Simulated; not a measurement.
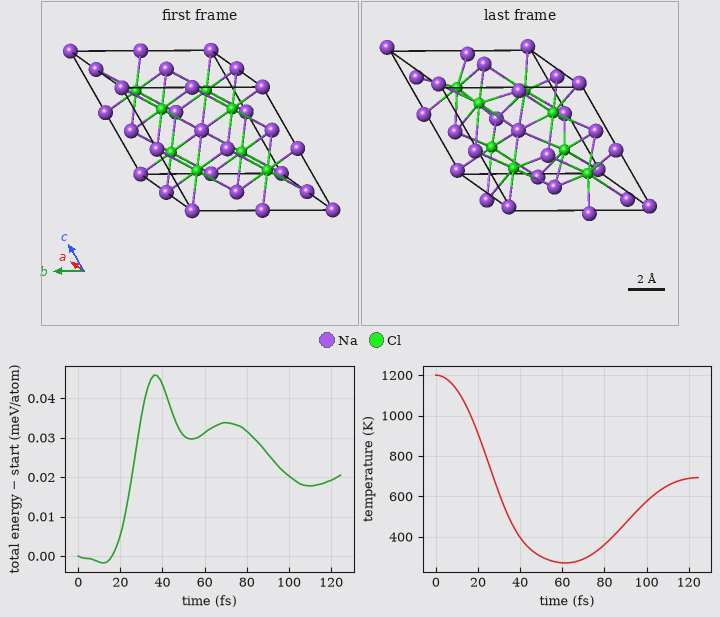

First-principles dynamics of a 16-atom cell of NaCl (set up in Fm-3m), 124 fs long. The picture is a ball-and-stick view of the reduced simulation cell, seen from a free direction. Bonds to atoms that aren't drawn are left out. Lengths and directions refer to the drawn axes.

Level of theory: DFT PBEsol, scalar-relativistic, plane waves, PAW. Settings: plane-wave cutoff 420 eV; k-point mesh 2 × 2 × 2; Fermi-Dirac smearing 0.103 eV; volume 1.04 times that of the reference cell; constant energy (NVE); velocities drawn for 1200 K; time step 1.5 fs.

**Is this trajectory numerically sound?**

The total energy stays between −0.0017 and 0.046 meV per atom of its start. A straight-line fit has a slope that amounts to +0.012 meV per atom over 124 fs (under 0.1 % of the mean kinetic energy), and the ripple about it is under 0.1 % of the kinetic energy's fluctuation. With a drift under 2 % and a ripple under 7 %, the integration is accurate. Over the second half the temperature averages 496 K (spread ±152 K). The first frame carries almost no forces, so kinetic energy first flows into potential energy: the temperature drops from 1200 to 271 K within 62 fs, and without a thermostat its mean stays below the start. The potential energy still changes at the end, so equilibrium isn't shown. The potential energy in the second half lies on average 85.3 meV per atom above the first frame. The mean pressure there is −0.1 GPa.

Cost: 76 s on 4 threads of Intel(R) Xeon(R) 6975P-C (Granite Rapids), on a shared host, peak memory 0.94 GiB.
